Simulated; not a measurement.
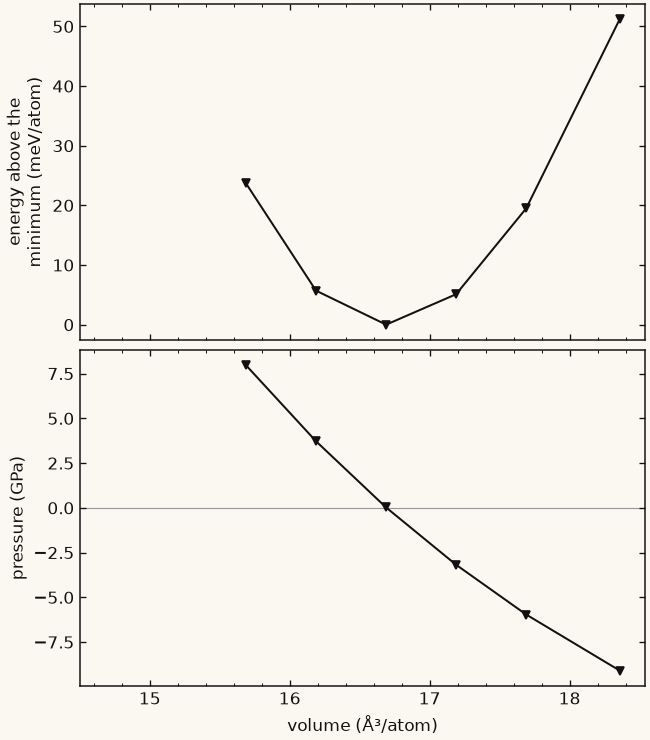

The figure shows the energy above the minimum and pressure against volume for Ti₃Al, space group P6_3/mmc (No. 194).

Structure:
```
Ti Al
1.0
     5.75534    0.00000    0.00000
    -2.87767    4.98427    0.00000
     0.00000    0.00000    4.65414
Ti Al
6 2
Direct
  0.83021 0.16979 0.25000
  0.66042 0.83021 0.75000
  0.83021 0.66042 0.25000
  0.16979 0.83021 0.75000
  0.33958 0.16979 0.25000
  0.16979 0.33958 0.75000
  0.33333 0.66667 0.25000
  0.66667 0.33333 0.75000
```

Calculation: third-order Birch-Murnaghan fit to density functional energies at scaled volumes of the given relaxed cell, shape and atoms relaxed at each volume (as far as symmetry leaves them free); energies count from the fitted minimum; plane waves with PAW datasets, Γ-centred k mesh. Level: PBE, no spin polarisation.

wave cutoff 420 eV; k mesh 6×6×8; occupations Gaussian; smearing width 0.1 eV.

The points at volume 14.686 Å³/atom and 15.187 Å³/atom are left out of the plot. What values does the calculation give there?

```tsv
volume (Å³/atom)	energy above the minimum (meV/atom)	pressure (GPa)
14.686	105.0	18.56
15.187	56.1	12.88
```

Wall times with 8 atoms in the input, where recorded: PBE fixed-volume relaxation (7 runs), 15 to 23 s each on 2 threads of Arm Neoverse V2; PBE cell relaxation, 37 s on 4 threads of Arm Neoverse V1. The times give a sense of scale, and aren't a controlled comparison. The hosts were shared, so the times are rough. The program was a development build.
